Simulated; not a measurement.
```cif
data_structure
_symmetry_space_group_name_H-M 'P 1'
_symmetry_Int_Tables_number 1
_cell_length_a 3.6352
_cell_length_b 3.6352
_cell_length_c 8.0772
_cell_angle_alpha 90.000
_cell_angle_beta 90.000
_cell_angle_gamma 90.000
_cell_volume 106.74
loop_
_atom_site_label
_atom_site_type_symbol
_atom_site_fract_x
_atom_site_fract_y
_atom_site_fract_z
_atom_site_occupancy
Zr1 Zr 0.00000 0.50000 0.27619 1
Zr2 Zr 0.50000 0.00000 0.72381 1
Ge1 Ge 0.00000 0.00000 0.00000 1
Ge2 Ge 0.50000 0.50000 0.00000 1
S1 S 0.00000 0.50000 0.62049 1
S2 S 0.50000 0.00000 0.37951 1
```

Space group P4/nmm; changed on purpose from its base cell (volume × 1.03, shape and atoms relaxed); computed pressure about −4 GPa in this cell.

Method: DFT PBEsol, scalar-relativistic, plane waves, PAW.

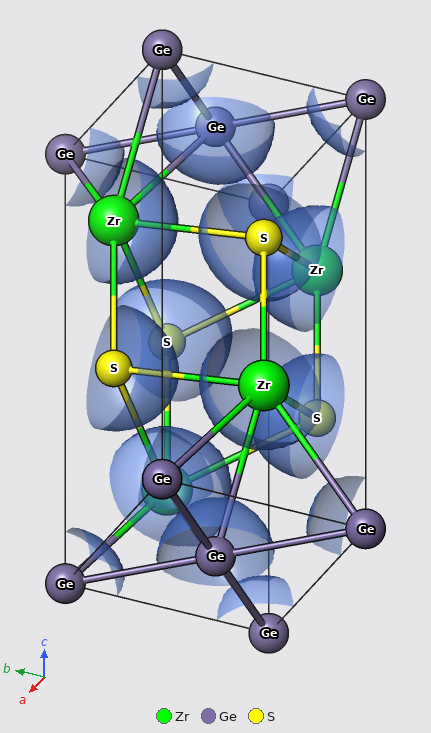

ZrGeS. Isosurface of the valence pseudo-density at 0.5 e/Å³ (blue), seen at an oblique angle. Sticks mark near contacts.

The density is the valence pseudo-density of a PAW calculation; it isn't the true density close to the nuclei.

How is the density connected at this value?

Answer. At this value the density breaks into separate islands; it holds about 70 % of the electrons treated as valence (semicore included). It bridges none of the near contacts. It is pinched off along the sampled Ge–Ge (2.57 Å), Zr–S (2.70 Å), Zr–Ge (2.88 Å) and Zr–S (2.78 Å) contacts. On the grid the lowest density along these lines, outside the cores, is 0.37 e/Å³ (Ge–Ge, 2.57 Å), 0.31 e/Å³ (Zr–S, 2.70 Å), 0.27 e/Å³ (Zr–Ge, 2.88 Å) and 0.28 e/Å³ (Zr–S, 2.78 Å).

Does the calculation make it a metal, or give it a gap?

Answer. It has no gap at the Fermi level at this level of theory.

Time and hardware: a run of the PBEsol fixed-volume relaxation behind this (6 atoms in its input) needed 43 s of wall time on 2 threads of Arm Neoverse V2, with a peak memory of 0.57 GiB. Command: `dft run input.yaml --threads 2 --pin off --max-ram 5120MiB --backend cpu --events-out ev --progress --plain --runs-dir out`. The host was shared, so the time is rough. The program was a development build.
